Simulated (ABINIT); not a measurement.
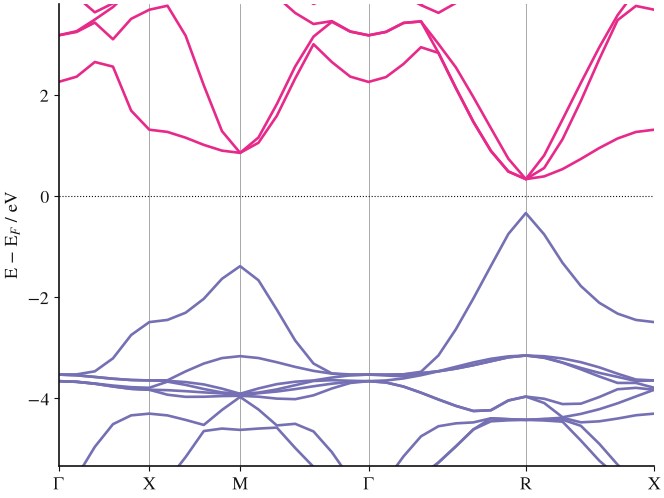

Band structure of cubic perovskite-type CsSnBr3, space group Pm-3m, 5 atoms in the cell (cubic a = 5.839 Å). Method: r2SCAN, JTH PAW PBE v2.0, no spin polarisation, no spin-orbit coupling, 5×5×5 k mesh, 707 eV cutoff, Fermi-Dirac smearing of 0.05 eV (ABINIT). Energies are counted from the Fermi level, put mid-gap where there is a gap.

The bands leave a gap. The gap along this path is 0.67 eV and direct: both edges lie at R. The top valence level at R is a single band, not degenerate (spin aside). The top valence band spans 3.2 eV and the lowest conduction band 2.7 eV. The direct gaps are 2.24 eV at M, 5.78 eV at Γ and 0.67 eV at R.

The PAW data sets were made with another functional. Spin-orbit coupling is left out, which matters for Sn and Br. LDA, GGA and most meta-GGA functionals understate gaps. The cell is a database's computed one.

Time and hardware: the r2SCAN band structure behind this (5 atoms in its input) took 2.9 min of wall time on 4 MPI ranks of Intel Xeon 6975P-C (Granite Rapids). The command was `mpirun --bind-to none -np 4 abinit run.abi > log 2>&1`. The host was shared with other jobs, which can slow a run.
